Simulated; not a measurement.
## Electronic structure of Hf$_{7}$CO$_{16}$ (cell with a defect) in real space

Input file:

```
crystal:
  lattice:
    - [-4.2172844662, 0.0, -5.1949677708]
    - [5.0956762483, 5.1770571954, -0.0019235202]
    - [5.0956762483, -5.1770571954, -0.0019235202]
  atoms:
    - { symbol: C, position: [0.2918204177, 0.013006495, 0.555960659] }
    - { symbol: Hf, position: [0.2918204177, 0.513006495, 0.055960659] }
    - { symbol: Hf, position: [0.2081795823, 0.444039341, 0.486993505] }
    - { symbol: Hf, position: [0.2081795823, 0.944039341, 0.986993505] }
    - { symbol: Hf, position: [0.7081795823, 0.486993505, 0.944039341] }
    - { symbol: Hf, position: [0.7081795823, 0.986993505, 0.444039341] }
    - { symbol: Hf, position: [0.7918204177, 0.055960659, 0.013006495] }
    - { symbol: Hf, position: [0.7918204177, 0.555960659, 0.513006495] }
    - { symbol: O, position: [0.0200069734, 0.1044791359, 0.362662482] }
    - { symbol: O, position: [0.0200069734, 0.6044791359, 0.862662482] }
    - { symbol: O, position: [0.4799930266, 0.137337518, 0.8955208641] }
    - { symbol: O, position: [0.4799930266, 0.637337518, 0.3955208641] }
    - { symbol: O, position: [0.9799930266, 0.3955208641, 0.137337518] }
    - { symbol: O, position: [0.9799930266, 0.8955208641, 0.637337518] }
    - { symbol: O, position: [0.5200069734, 0.362662482, 0.6044791359] }
    - { symbol: O, position: [0.5200069734, 0.862662482, 0.1044791359] }
    - { symbol: O, position: [0.6591221479, 0.0338494335, 0.6965076059] }
    - { symbol: O, position: [0.6591221479, 0.5338494335, 0.1965076059] }
    - { symbol: O, position: [0.8408778521, 0.8034923941, 0.9661505665] }
    - { symbol: O, position: [0.8408778521, 0.3034923941, 0.4661505665] }
    - { symbol: O, position: [0.3408778521, 0.4661505665, 0.8034923941] }
    - { symbol: O, position: [0.3408778521, 0.9661505665, 0.3034923941] }
    - { symbol: O, position: [0.1591221479, 0.6965076059, 0.5338494335] }
    - { symbol: O, position: [0.1591221479, 0.1965076059, 0.0338494335] }
  host:
    lattice:
      - [5.0956762483, 0.0, -0.0019235202]
      - [0.0, 5.1770571954, 0.0]
      - [-0.8783917821, 0.0, 5.1968912911]
    atoms:
      - { symbol: Hf, position: [0.2771467363, 0.457045836, 0.7081795823] }
      - { symbol: Hf, position: [0.7228532637, 0.957045836, 0.7918204177] }
      - { symbol: Hf, position: [0.7228532637, 0.542954164, 0.2918204177] }
      - { symbol: Hf, position: [0.2771467363, 0.042954164, 0.2081795823] }
      - { symbol: O, position: [0.4471346445, 0.7418166539, 0.9799930266] }
      - { symbol: O, position: [0.5528653555, 0.2418166539, 0.5200069734] }
      - { symbol: O, position: [0.5528653555, 0.2581833461, 0.0200069734] }
      - { symbol: O, position: [0.4471346445, 0.7581833461, 0.4799930266] }
      - { symbol: O, position: [0.0712348915, 0.3373418277, 0.3408778521] }
      - { symbol: O, position: [0.9287651085, 0.8373418277, 0.1591221479] }
      - { symbol: O, position: [0.9287651085, 0.6626581723, 0.6591221479] }
      - { symbol: O, position: [0.0712348915, 0.1626581723, 0.8408778521] }
basis:
  ecutwfc: 420
  xc_grid: 2
kpoints:
  mp_grid: { grid: [2, 2, 2], shift: [0.5, 0.5, 0.5] }
hamiltonian:
  xc: pbesol
scf:
  occupations: { method: gaussian, width: 0.02 }
output:
  forces: true
  stress: false
  eigenvalues: true
  charged_corrections: { defect_position: [0.29182042, 0.01300649, 0.55596066] }
  write_density: true
  write_potential: true
  elf: true
  volumetric_format: npy
relax:
  adjacent_minimum: "off"
  f_tol: 0.03
  max_steps: 40
```

Launched as:

```sh
dft run input.yaml --threads 8 --pin off --max-ram 16384MiB --backend cpu --events-out ev --progress --plain --runs-dir out
```

The fields are those of the run's last geometry, not of the input's.

All numbers below come from DFT PBEsol, scalar-relativistic, plane waves, PAW.

The density is the valence pseudo-density of a PAW calculation; it isn't the true density close to the nuclei.

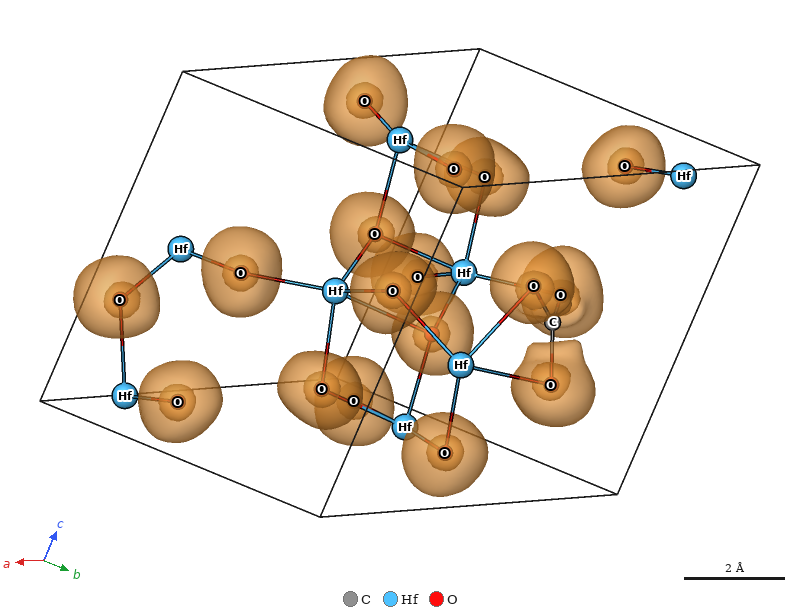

Figure 1. Isosurface of the ELF at 0.7 (orange), seen at an oblique angle. Only the valence region is drawn (cores and ρ < 0.01 e/Å³ removed). Sticks mark near contacts.

**Where are the electrons localised?**

At this value the surface marks out three regions on O in which the atom's valence shell and bonds are merged and 13 regions wrapped around O (the valence shell of each), counted in one cell of 24 atoms. Regions shared between cells count once.


C–O (1.28 Å): the ELF peaks at about 0.85 between the atoms (inside overlapping PAW spheres, so only a guide): a short, strongly polar bond. Hf–O (2.02 Å): the ELF peaks at about 0.80 in the valence shell of O, 0.6 Å from its nucleus, and drops to about 0.20 between the two atoms: no shared electron pair shows on this line.

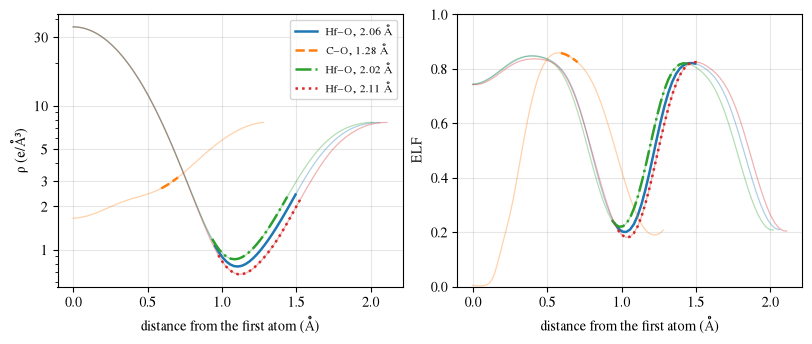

Figure 2. Valence charge density (pseudo) and electron localisation function along straight lines between neighbouring atoms. Thin, pale parts lie inside the atomic spheres.

**What can be read from the curves?**

Hf–O (2.06 Å): ρ is about 0.83 e/Å³ halfway; the ELF peaks at about 0.80 in the valence shell of O, 0.6 Å from its nucleus, and drops to about 0.20 between the two atoms; no shared electron pair shows on this line.
C–O (1.28 Å): ρ is about 2.9 e/Å³ halfway; the ELF peaks at about 0.85 between the atoms (inside overlapping PAW spheres, so only a guide): a polar covalent bond.
Hf–O (2.02 Å): ρ is about 0.93 e/Å³ halfway; the ELF peaks at about 0.80 in the valence shell of O, 0.6 Å from its nucleus, and drops to about 0.20 between the two atoms (no shared electron pair shows on this line).
Hf–O (2.11 Å): ρ at the midpoint is about 0.72 e/Å³; the ELF peaks at about 0.85 in the valence shell of O, 0.6 Å from its nucleus, and drops to about 0.20 between the two atoms; no shared electron pair shows on this line.

**Does the calculation make it a metal, or give it a gap?**

It is gapped, with a Kohn–Sham gap of 4.1 eV on the k-point mesh, an upper bound to the gap of this method.

Cost: the PBEsol relaxation behind this (24 atoms in its input) took 1.8 min of wall time on 8 threads of Arm Neoverse V1, with a peak memory of 1.2 GiB. The machine was shared, and the program was a development build.
